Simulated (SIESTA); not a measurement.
# LaSe: 7 runs along one coordinate

System: LaSe (2 atoms in the cell).
Method: Kohn-Sham DFT of a periodic cell, PBE, PseudoDojo 0.4 standard, converted to PSML, no spin polarisation (SIESTA 5.4.2).

The 7 runs differ only in the geometry, by an even scaling of the cell at fixed fractional positions. The structure derives from a Materials Project entry.

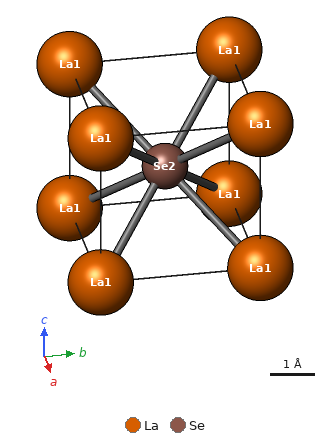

Figure 1. The structure of run 4 (ball-and-stick view of the cell of the calculation, seen at an oblique angle; atoms are numbered from 1 in the order of the input).

### The input of run 4
```
SystemName                      LaSe
SystemLabel                     LaSe
NumberOfSpecies                 2
NumberOfAtoms                   2
%block ChemicalSpeciesLabel
  1  57 La
  2  34 Se
%endblock ChemicalSpeciesLabel

UseStructFile                   true

%block kgrid.MonkhorstPack
    7   0   0  0.0
    0   7   0  0.0
    0   0   7  0.0
%endblock kgrid.MonkhorstPack
XC.Functional                   GGA
XC.Authors                      PBE
PAO.BasisSize                   DZP
PAO.EnergyShift                 0.002 Ry
Mesh.Cutoff                     800 Ry
OccupationFunction              FD
ElectronicTemperature           0.05 eV
MaxSCFIterations                120
SCF.MustConverge                false
SCF.Mixer.Method                Pulay
SCF.Mixer.Weight                0.25
SCF.Mixer.History               8
SCF.DM.Tolerance                5.0e-05
SCF.H.Tolerance                 1.0e-03 eV
WriteForces                     true
Charge.Mulliken                 end
%block PAO.Basis
  La 5
  n=5 0 1
    4.308
  n=6 0 2
    9.500 0.000
  n=5 1 1
    5.098
  n=6 1 1
    9.500
  n=5 2 2
    8.933 0.000
%endblock PAO.Basis
```

### File LaSe.STRUCT_IN of run 4
```
   3.7135780000     0.0000000000     0.0000000000
   0.0000000000     3.7135780000     0.0000000000
   0.0000000000     0.0000000000     3.7135780000
2
1  57    0.0000000000     0.0000000000     0.0000000000
2  34    0.5000000000     0.5000000000     0.5000000000
```

Command:
```bash
siesta < LaSe.fdf > LaSe.out 2>&1
```

Lattice vectors (Å) and fractional positions of run 4:
```
   3.713578    0.000000    0.000000
   0.000000    3.713578    0.000000
   0.000000    0.000000    3.713578
La  0.000000  0.000000  0.000000
Se  0.500000  0.500000  0.500000
```

Run 6 differs from it as follows:
```diff
-   3.7135780000     0.0000000000     0.0000000000
-   0.0000000000     3.7135780000     0.0000000000
-   0.0000000000     0.0000000000     3.7135780000
+   3.7624464725     0.0000000000     0.0000000000
+   0.0000000000     3.7624464725     0.0000000000
+   0.0000000000     0.0000000000     3.7624464725
```

### Results, with one run withheld

```csv
run,volume per atom (Å³),"free energy per atom, from the lowest run given (meV)",pressure (GPa)
1,24.070,83.56,10.16
2,24.582,54.71,7.92
3,25.094,32.89,5.83
4,25.606,17.07,4.14
5,26.118,6.47,2.50
6,26.631,?,?
7,27.143,0.00,−0.25
```

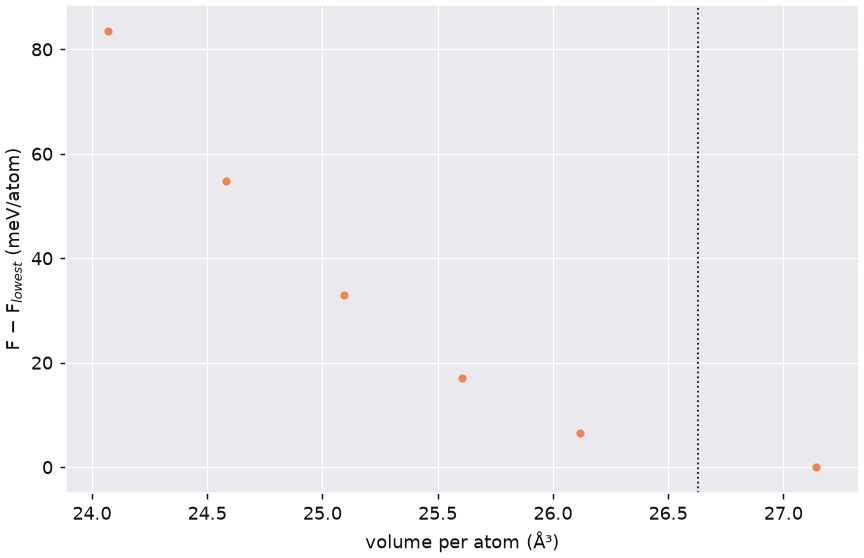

Figure 2. Free energy per atom of the runs given; the dotted line marks run 6.

Fit the runs given and predict run 6.

A cubic polynomial in V^(−2/3) (the Birch–Murnaghan form), fitted to the 6 runs given, misses them by at most 0.10 meV per atom. With x = V^(−2/3) − 0.11572 Å⁻², it reads F = 22.577 + 9811.6 x + 1.0714e+06 x² + 2.5537e+06 x³ (meV per atom). At run 6 it gives 1.05 meV per atom, and the run itself gives 1.16. The slope of the fit gives a pressure −dF/dV of 1.00 GPa there, and the run prints 1.01 GPa. The fit has its minimum at 27.017 Å³ per atom, where V d²F/dV² gives 67.3 GPa: the bulk modulus at this level, since symmetry fixes the shape and the positions.

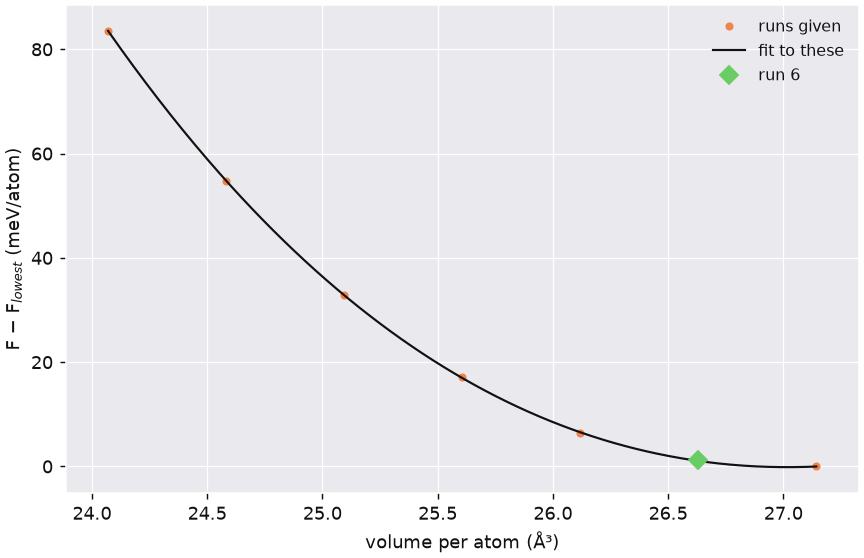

Figure 3. The fit and the withheld run.

### Some lines of the output (run 6)
```
[...]
outcell: Cell volume (Ang**3)        :     53.2612
stepf: Fermi-Dirac step function
siesta: Etot    =     -4256.722956
siesta: FreeEng =     -4256.744962
        iscf     Eharris(eV)        E_KS(eV)     FreeEng(eV)     dDmax    Ef(eV) dHmax(eV)
siesta: E_KS(eV) =            -4256.8446
siesta: E_KS - E_eggbox =     -4256.8446
siesta: Etot    =     -4256.844612
siesta: FreeEng =     -4256.865700
siesta:         Fermi =      -4.992288
siesta: Cell volume =         53.261205 Ang**3
    Orbital volume contribution        =           3.255908 eV
```

Notes: Points of doubt noted for this run: mulliken charges of long orbitals. With a small basis of atomic orbitals these values can differ much from converged plane-wave results.

Cost: 7 timed runs behind this (PBE single point; inputs of 2 atoms) took 59 to 77 s of wall time each (median 64 s), on one thread of Arm Neoverse V2. Launch command of the longest: `siesta LaSe.fdf > LaSe.out 2>&1`. The hosts were shared, so the times are rough.
